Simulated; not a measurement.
Take the following structure.

```cif
data_structure
_symmetry_space_group_name_H-M 'P 1'
_symmetry_Int_Tables_number 1
_cell_length_a 6.5654
_cell_length_b 6.5654
_cell_length_c 19.3416
_cell_angle_alpha 90.000
_cell_angle_beta 90.000
_cell_angle_gamma 120.000
_cell_volume 722.01
loop_
_atom_site_label
_atom_site_type_symbol
_atom_site_fract_x
_atom_site_fract_y
_atom_site_fract_z
_atom_site_occupancy
Se1 Se 0.66667 0.33333 0.41340 1
Se2 Se 0.66667 0.83333 0.41340 1
Se3 Se 0.16667 0.33333 0.41340 1
Se4 Se 0.16667 0.83333 0.41340 1
Mo1 Mo 0.50000 0.50000 0.50000 1
Mo2 Mo 0.50000 0.00000 0.50000 1
Mo3 Mo 0.00000 0.50000 0.50000 1
Mo4 Mo 0.00000 0.00000 0.50000 1
Se5 Se 0.66667 0.33333 0.58660 1
Se6 Se 0.66667 0.83333 0.58660 1
Se7 Se 0.16667 0.33333 0.58660 1
Se8 Se 0.16667 0.83333 0.58660 1
```

### What crystal do these data define?

The structure is one of MoSe$_{2}$. There are 12 atoms in the cell: 4 Mo, 8 Se. The polyhedra are MoSe6 trigonal prisms; they share edges. The Se atoms are each bonded to three Mo in a trigonal pyramidal arrangement at 2.53 Å. Mo is coordinated by six Se in a trigonal prismatic arrangement at 2.53 Å. Some metal-metal contacts may not be counted. The contacts within bonding distance build MoSe2 layers parallel to (001).

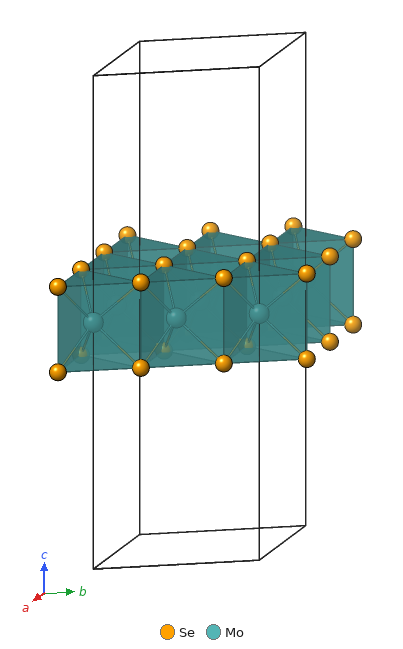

An orthographic polyhedral view of the structure, slightly off an axis. The parallelepiped is the simulation cell. Some neighbours outside the box are added.

The model was built from a structure based on an entry of the Crystallography Open Database, from which, or from its relaxed cell, a slab was cut. The atoms were relaxed in a fixed cell with DFT PBE+D3(BJ), scalar-relativistic, plane waves, PAW, but for four held in place.

Time and hardware: a run of the PBE+D3(BJ) relaxation behind this (12 atoms in its input) took 35 s of wall time on 4 threads of Arm Neoverse V1, with a peak memory of 1.3 GiB. Command: `dft run input.yaml --threads 4 --pin off --max-ram 10240MiB --backend cpu --events-out ev --progress --plain --runs-dir out`. The host was shared, and the program was a development build.
